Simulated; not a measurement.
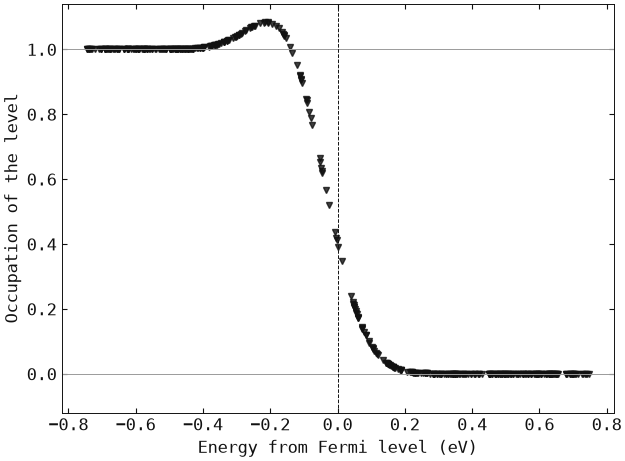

Occupations of the one-electron levels of the k mesh against their energy, from a run on Ti, space group P6/mmm (No. 191), 3 atoms in the cell, with the program.

Question: Name the smearing function and its width.

Answer: cold (Marzari-Vanderbilt) smearing with a width of 0.15 eV. The occupations overshoot 1 below the Fermi level (up to 1.08) but never turn negative, and they are not symmetric about it.

The run behind this (3 atoms in its input) took 11 min on one thread of Arm Neoverse V2. The host was shared, so the time is rough. The program was a development build.
